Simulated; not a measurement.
C$_{12}$H: single-point calculation (part 2 of 2)

C$_{12}$H (slab, 26 atoms in the cell); DFT PBE, scalar-relativistic, plane waves, PAW, PAW set soft_1, no spin polarisation; cutoff 420 eV, 5×5×1 k-mesh, Gaussian smearing of 0.05 eV. The structure derives from an entry of the Crystallography Open Database.

### Output, continued
```
--- Forces (eV/Å), atoms counted from 1 ---
  atom   1  C      0.00000000    -0.00414953     2.23730999
  atom   2  C      0.00000000     0.00276761     2.24296050
  atom   3  C      0.00000000     0.01931444     2.18511502
  atom   4  C      0.00000000    -0.01850806     2.18225374
  atom   5  C      0.00000000     0.00621081    -2.63493302
  atom   6  C      0.00000000    -0.00351826    -2.61855706
  atom   7  C      0.00000000    -0.01683794    -2.46310866
  atom   8  C      0.00000000     0.01124959    -2.50052905
  atom   9  C      0.04607351     0.01053803     0.30941378
  atom  10  C      0.12119213    -0.00610317     0.30945887
  atom  11  C     -0.04607351     0.01053803     0.30941378
  atom  12  C     -0.12119213    -0.00610317     0.30945887
  atom  13  C      0.19577376     0.02684993     0.04060786
  atom  14  C      0.13431090    -0.03596971     0.06021451
  atom  15  C     -0.19577376     0.02684993     0.04060786
  atom  16  C     -0.13431090    -0.03596971     0.06021451
  atom  17  C      0.00000000    -0.10708055     0.46995293
  atom  18  C      0.00000000     0.18132530     0.28768865
  atom  19  C      0.00000000     0.03988767    -0.23252820
  atom  20  C      0.00000000    -0.04603422     0.00955122
  atom  21  C      0.00000000    -0.03822705    -0.02408693
  atom  22  C      0.00000000     0.09608943    -0.80813585
  atom  23  C      0.00000000     0.11080854    -0.09170060
  atom  24  C      0.00000000    -0.07828913     0.00361506
  atom  25  H     -0.41933805    -0.07281899     0.15787308
  atom  26  H      0.41933805    -0.07281899     0.15787308
  max |Σ_I F_I| component: 3.93e-6 eV/Å
--- Band table (eV; the first three rows and the last of 9) ---
  k-point 0: bands = ["-22.7688", "-20.1062", "-18.6056", "-18.5597", "-18.4627", "-18.3330", "-17.0148", "-16.2041", "-15.4562", "-15.0714", "-14.6046", "-14.5579", "-14.5537", "-14.1879", "-13.8688", "-13.1832", "-12.3608", "-12.2256", "-12.1181", "-11.9995", "-11.5095", "-9.5687", "-9.5092", "-9.2775", "-8.9571", "-8.6702", "-8.6008", "-7.9854", "-7.5434", "-7.5159", "-7.3253", "-7.1022", "-6.2567", "-5.9276", "-5.6513", "-5.3779", "-4.9918", "-4.9728", "-4.8037", "-4.1958", "-3.8791", "-3.4833", "-3.4429", "-3.3542", "-3.2943", "-3.1622", "-2.6930", "-2.2879", "-2.1757", "-2.0281", "-1.8506", "-1.5158", "-1.0700", "0.6391", "1.8480", "2.3568", "2.5846", "2.7551", "2.8002", "4.1054", "4.2805", "5.0467", "5.0767", "5.1825", "5.3520", "5.6642", "5.7076", "5.8237", "5.9038", "6.0574", "6.1524", "6.1888", "6.3473", "6.5281", "6.6232"]
  k-point 1: bands = ["-22.5874", "-19.9412", "-19.9321", "-18.4362", "-18.1630", "-17.7992", "-16.8552", "-16.0361", "-15.9603", "-15.6971", "-15.6491", "-14.5915", "-13.7189", "-13.6288", "-13.4539", "-13.2144", "-12.3015", "-12.0798", "-11.5263", "-11.3687", "-10.3206", "-10.2709", "-9.5598", "-9.1582", "-8.7956", "-8.7527", "-8.6784", "-8.4610", "-8.0136", "-7.5089", "-7.3996", "-6.8425", "-6.3503", "-6.2212", "-6.1905", "-6.0078", "-5.5918", "-4.9630", "-4.9030", "-4.4744", "-4.2498", "-4.0682", "-3.5801", "-3.3690", "-3.0945", "-2.7685", "-2.5514", "-2.3853", "-2.0984", "-1.9361", "-1.8577", "-1.5862", "-1.1353", "0.7813", "1.8099", "2.3094", "2.7115", "3.1184", "3.4350", "4.2950", "4.8668", "5.0757", "5.0791", "5.3186", "5.3288", "5.5020", "5.9206", "5.9433", "6.2890", "6.3419", "6.3892", "6.4455", "6.5295", "6.7582", "6.8582"]
  k-point 2: bands = ["-22.0459", "-21.1540", "-19.4253", "-18.6187", "-17.9306", "-17.6537", "-17.0979", "-16.8178", "-16.3795", "-15.6039", "-15.5305", "-14.7084", "-13.9718", "-13.3045", "-12.8353", "-12.1819", "-11.6690", "-11.5140", "-11.1508", "-10.4428", "-9.8094", "-9.7009", "-9.4003", "-9.2117", "-9.0257", "-9.0003", "-8.8537", "-8.5648", "-8.3123", "-7.9428", "-7.7728", "-7.5402", "-6.9835", "-6.9370", "-6.5210", "-6.3592", "-6.3460", "-5.8511", "-5.6257", "-4.6796", "-4.4608", "-3.6823", "-3.2020", "-3.1424", "-2.9472", "-2.7930", "-2.5332", "-2.4273", "-2.1707", "-2.0445", "-1.7521", "-1.6610", "-1.4895", "1.1737", "1.6555", "2.2232", "2.4707", "3.8667", "4.5988", "4.7422", "4.8647", "5.1505", "5.4902", "5.6646", "5.7032", "5.8206", "6.0862", "6.1366", "6.1618", "6.2261", "6.6069", "6.7127", "6.8584", "6.8956", "7.0114"]
  k-point 8: bands = ["-21.3300", "-20.4514", "-20.4406", "-19.5722", "-18.7678", "-17.9905", "-17.9659", "-17.2015", "-15.2401", "-15.1707", "-14.4492", "-14.3728", "-13.3761", "-12.7231", "-11.7361", "-11.5874", "-11.5279", "-11.0440", "-10.9294", "-10.3050", "-9.9970", "-9.8375", "-9.6771", "-9.4707", "-9.2628", "-9.1522", "-8.7728", "-8.5733", "-8.3438", "-8.1940", "-8.1049", "-7.9072", "-7.4348", "-7.0565", "-6.8537", "-6.7264", "-6.5966", "-6.3335", "-6.1183", "-5.9606", "-5.7054", "-3.1061", "-3.0681", "-3.0063", "-2.9137", "-2.8351", "-2.6335", "-2.4191", "-2.1094", "-1.4132", "-0.8039", "-0.6897", "-0.6298", "-0.2491", "0.0052", "0.4444", "0.4567", "4.6367", "4.8250", "5.0748", "5.6130", "5.6438", "5.7467", "6.5145", "6.6520", "6.6886", "7.0645", "7.0953", "7.1417", "7.2182", "7.2926", "7.3980", "7.5094", "7.6996", "7.7145"]
```

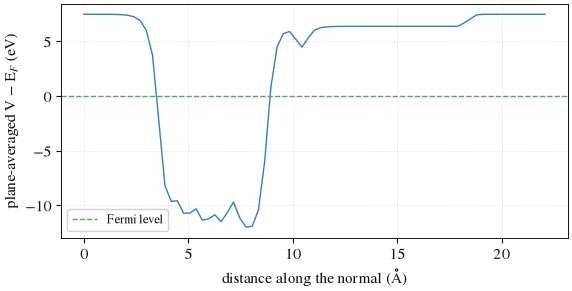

*Plane average of the electrostatic potential energy of an electron across the cell, from the Fermi level.*

The vacuum level lies 6.38 eV above the Fermi level on the upper side and 7.49 eV on the lower.

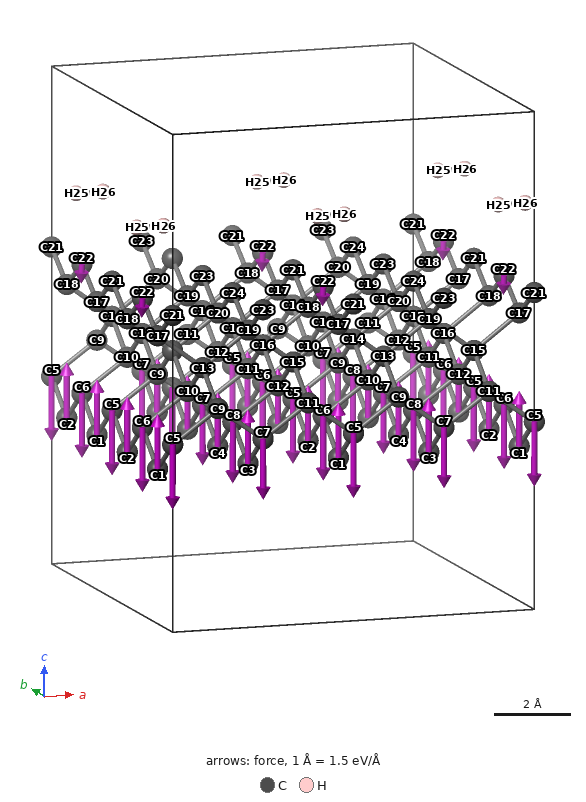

*Forces on the atoms as pink arrows (ball-and-stick view of the 2 × 2 repeat of the cell, with the vacuum cut short, seen slightly off an axis; atoms are numbered from 1 in the order of the input); the smallest are left out.*

The largest act on C5 (2.63 eV/Å); C6 (2.62 eV/Å); C8 (2.50 eV/Å); C7 (2.46 eV/Å), among others. The geometry is not a stationary point of this energy.

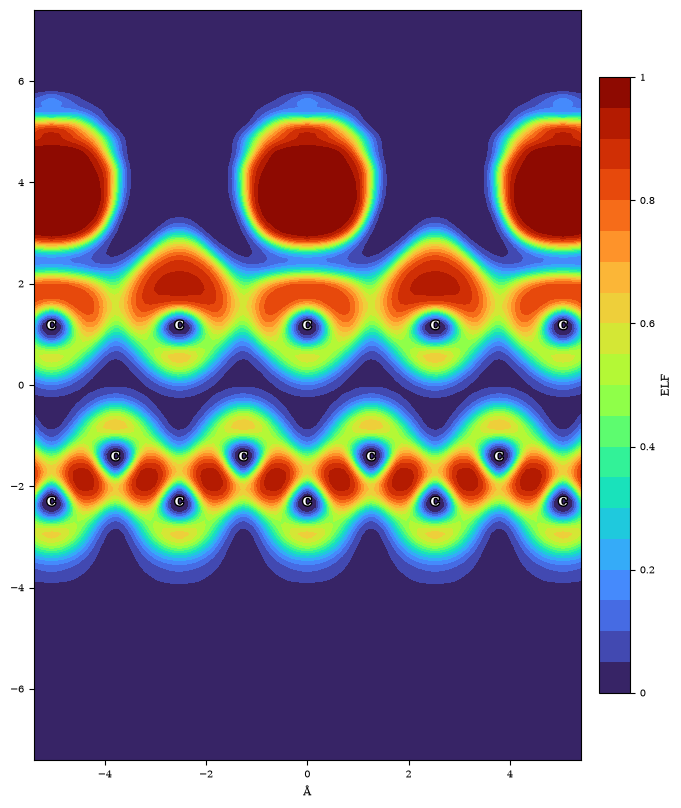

*Electron localisation function on the (010) plane of the calculation cell, a cut from vacuum to vacuum.*

C–C (1.55 Å): the ELF peaks at about 0.95 between the atoms, which marks a covalent bond. The plotted fields are those of the smooth pseudo-waves, so they aren't physical inside the PAW spheres.

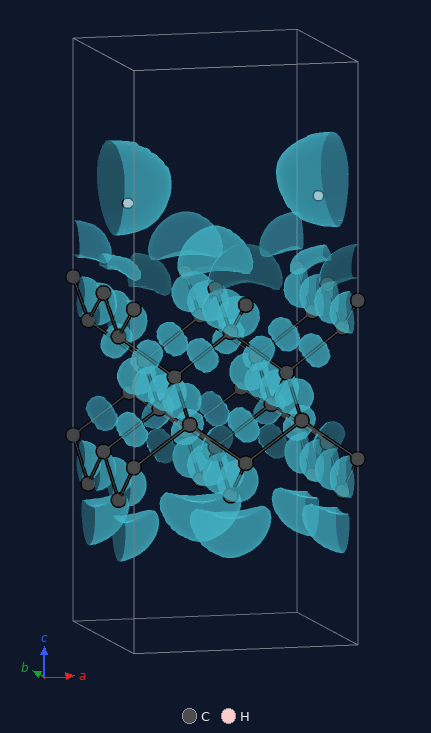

*Isosurface of the electron localisation function at 0.8 (cyan), seen slightly off an axis. Core shells and regions of very low density are left out. Sticks mark near contacts.*

### Summary

- outcome: converged
- electrons treated: 98
- free energy: −6023.7667 eV
- work function, top face: 6.38 eV
- work function, bottom face: 7.49 eV
- Fermi energy: −1.964 eV
- gap on the k-point mesh: none (metallic)
- work function (upper face): 6.38 eV
- largest force (length of the vector): 2.635 eV/Å
- wall time: 65 s (CPU time 2.1 min)
- peak memory: 0.89 GiB

The program warns: the exchange-correlation potential is rough where the density is thin.

Hardware: 2 threads of Arm Neoverse N1. The host was shared with other jobs. The program was a development build.
